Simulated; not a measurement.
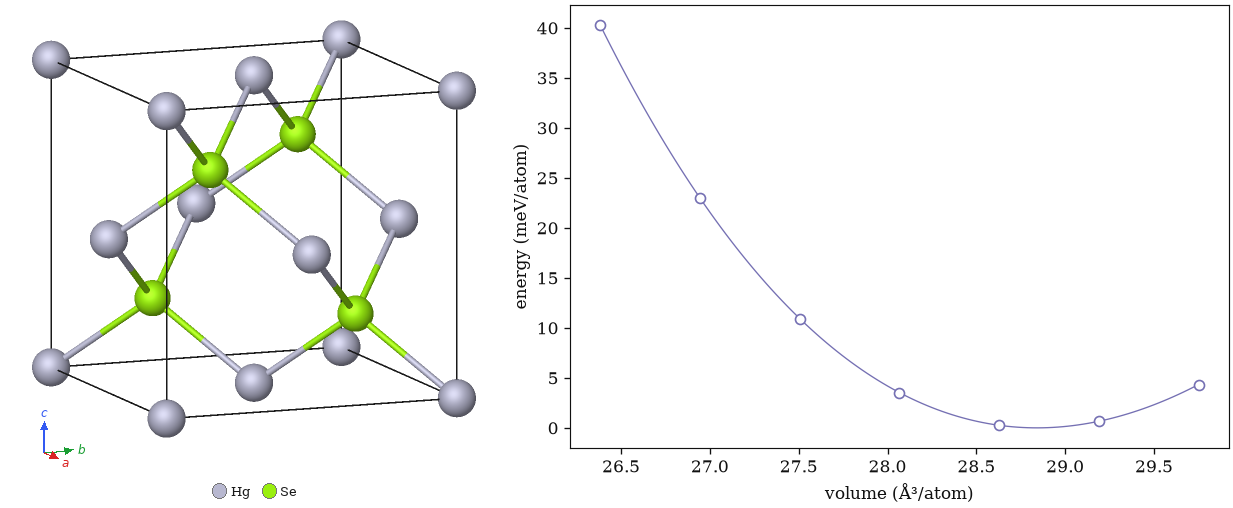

The figure shows the energy against volume for HgSe, space group F-43m (No. 216). The conventional cell is drawn beside the plot.

The given structure:
```cif
data_structure
_symmetry_space_group_name_H-M 'P 1'
_symmetry_Int_Tables_number 1
_cell_length_a 4.2978
_cell_length_b 4.2978
_cell_length_c 4.2978
_cell_angle_alpha 60.000
_cell_angle_beta 60.000
_cell_angle_gamma 60.000
_cell_volume 56.13
loop_
_atom_site_label
_atom_site_type_symbol
_atom_site_fract_x
_atom_site_fract_y
_atom_site_fract_z
_atom_site_occupancy
Hg1 Hg 0.00000 0.00000 0.00000 1
Se1 Se 0.75000 0.75000 0.75000 1
```

Calculation: plane-wave DFT, no spin polarisation; energies at scaled volumes of the given cell, shape and fractions fixed, counted from the fit's minimum, third-order Birch-Murnaghan fit. Level: PBEsol.

- k mesh: 8×8×8
- occupations: Fermi–Dirac
- smearing width: 0.05 eV
- potentials: built-in PAW
- wave cutoff: 420 eV
- density cutoff: 1680 eV

This calculation gives: equilibrium volume 28.84 Å³/atom and bulk modulus 51.5 GPa.

Now Hg is replaced by Be on all its sites, which gives BeSe in the same structure. The second calculation uses k mesh 9×9×9. How do these quantities change?

The equilibrium volume falls from 28.84 to 16.86 Å³/atom (−42 %) and the bulk modulus rises from 51.5 to 79.5 GPa (+54 %).

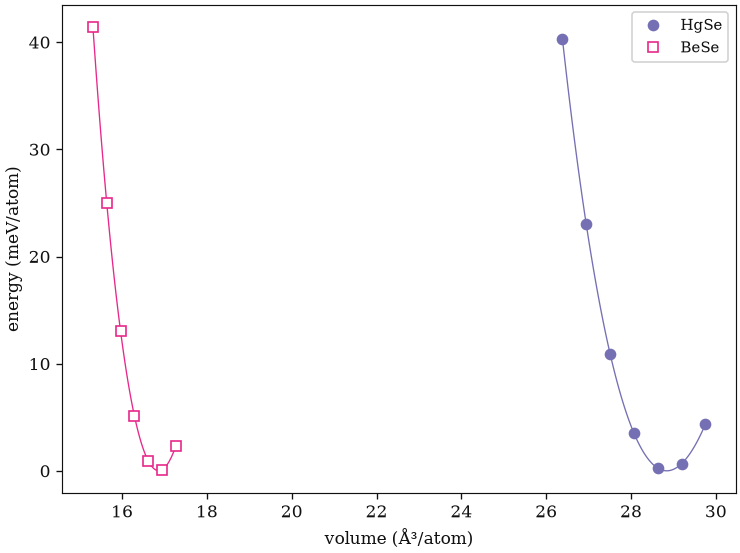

The two results together.

For HgSe, limits of the calculation: spin-orbit coupling left out, heavy elements.

V0 and the bulk modulus come from third-order Birch–Murnaghan fits.

Of two timed runs behind this (PBEsol equation of state; inputs of 2 atoms), the shorter needed 12 s of wall time and the longer 20 s, on one thread of Intel Xeon at 2.3 GHz. The hosts were shared, so the times are rough. The program was a development build.
